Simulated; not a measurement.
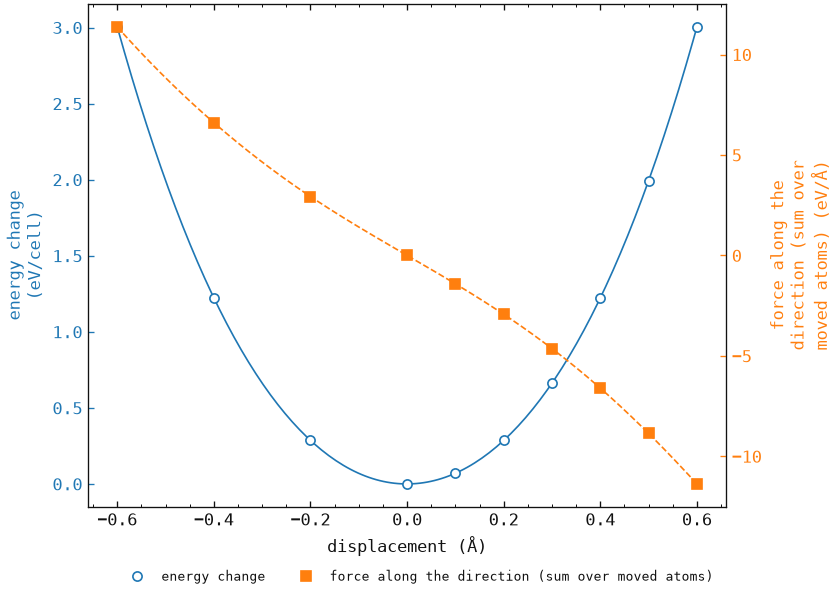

The picture above shows the energy change and force along the direction (sum over moved atoms) against displacement for InGa₃N₄, space group P3m1 (No. 156).

The given structure:
```
CELL_PARAMETERS angstrom
3.26399 0.00000 0.00000
-1.63199 2.82670 0.00000
0.00000 0.00000 10.71344
ATOMIC_POSITIONS crystal
In 0.00000 0.00000 0.99786
Ga 0.66667 0.33333 0.25936
Ga 0.66667 0.33333 0.73802
Ga 0.00000 0.00000 0.49855
N 0.66667 0.33333 0.07984
N 0.66667 0.33333 0.55610
N 0.00000 0.00000 0.31671
N 0.00000 0.00000 0.79536
```

Computed with an electronic-structure code: one atom of a crystal moved along a line, all else fixed, by plane-wave density functional theory with PAW datasets, free energies less that of the undisturbed cell; scalar-relativistic. Level: PBEsol, no spin polarisation.

- wave cutoff: 420 eV
- k mesh: 12×12×4
- occupations: Gaussian
- smearing width: 0.05 eV
- k shift: (0, 0, 0) (mesh steps)
- start: relaxed
- moved atom: 5
- direction: (1, 0, 0) (Cartesian unit vector)

The points at displacement −0.4, 0.2 and 0.6 follow from computed ones by symmetry.

Q: Does the undistorted structure sit at the bottom of the curve?

A: Yes: the energy rises on both sides of the starting structure, which is therefore a minimum along this path.

Q: Read off the course of the force along the direction (sum over moved atoms).

A: It falls from 11.4 eV/Å at displacement −0.6 Å to −11.4 eV/Å at 0.6 Å, and changes sign near 0.0 Å.

Q: What does the calculation give for the harmonic force constant k (E = k x²/2 near the start)?

A: 14 eV/Å².

Run times: 7 of the runs behind this (PBEsol single point; inputs of 8 atoms) took 17 to 21 s of wall time each (median 18 s), on 2 threads of AMD EPYC 9R45 (Zen 5) or Arm Neoverse V1. Launch command: `dft run input.yaml --threads 2 --pin off --max-ram 5120MiB --backend cpu --events-out ev --progress --plain --runs-dir out`. The hosts were shared, so the times are rough. The program was a development build.
